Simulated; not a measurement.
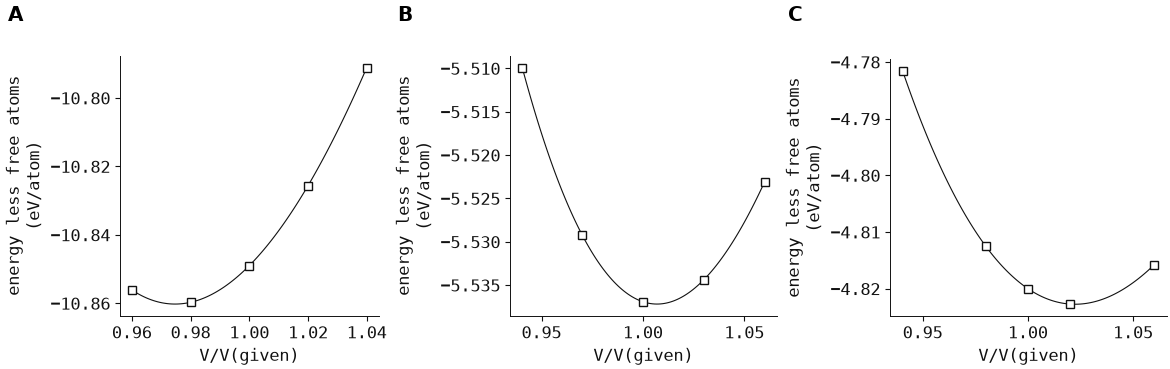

Each panel shows the energy less free atoms against V/V(given) for one of these solids: MgRh, Pm-3m (No. 221), 14.9 Å³/atom; Os, Fm-3m (No. 225), 14.7 Å³/atom; YSb, Fm-3m (No. 225), 29.6 Å³/atom.

Method: periodic Kohn-Sham DFT of a crystal at fixed atoms, scaled to the stated factor times the given cell; pressure positive in compression, energy less spherical unpolarised free atoms. Level: PBE.

> Which panel belongs to which solid?

A is Os (energy less free atoms from −10.8597 eV/atom to −10.7911 eV/atom, V0 14.34 Å³/atom, B0 393 GPa); B is YSb (energy less free atoms from −5.5369 eV/atom to −5.5099 eV/atom, V0 29.85 Å³/atom, B0 59.6 GPa); C is MgRh (energy less free atoms from −4.8227 eV/atom to −4.7816 eV/atom, V0 15.22 Å³/atom, B0 116 GPa).

For Os, limits of the calculation: no spin-orbit coupling on heavy atoms.

For YSb, limits of the calculation: no spin-orbit coupling on heavy atoms.

Cost: 15 timed runs behind this needed 12 to 24 s of wall time each (median 15 s), on one thread of Arm Neoverse V1 (where recorded). Some hosts were shared, so the times are rough. The program was a development build.
